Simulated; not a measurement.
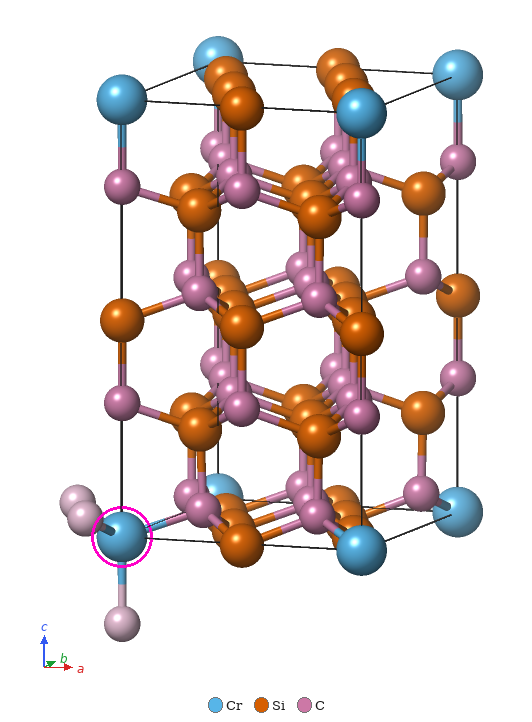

Structure drawing (ball-and-stick), viewed slightly off an axis. The edges of the cell (the run's own, in a reduced setting) are marked. The neighbours of the ringed atom that lie outside the box are added in fainter colours.

The composition is CrSi₂₃C₂₄.

Question: To which atoms is each Si bonded?

Answer: Each Si has four C in a tetrahedral arrangement.

Question: Give the element and the coordination of the marked atom.

Answer: It is the only chromium atom in the cell, bonded to four C in a tetrahedral arrangement.

Question: How far does the bonding extend?

Answer: The bonds build a three-dimensional framework.

Its origin is a structure as deposited in the Crystallography Open Database, repeated into a supercell with a point defect put in. The atoms were relaxed in a fixed cell with DFT, PBE, plane-wave PAW, scalar-relativistic.

Time and hardware: the run behind this (48 atoms in its input) took 5.6 min of wall time on 4 threads of AMD EPYC 7B13 (Zen 3), with a peak memory of 3.2 GiB. The host was shared with other jobs. The program was a development build.
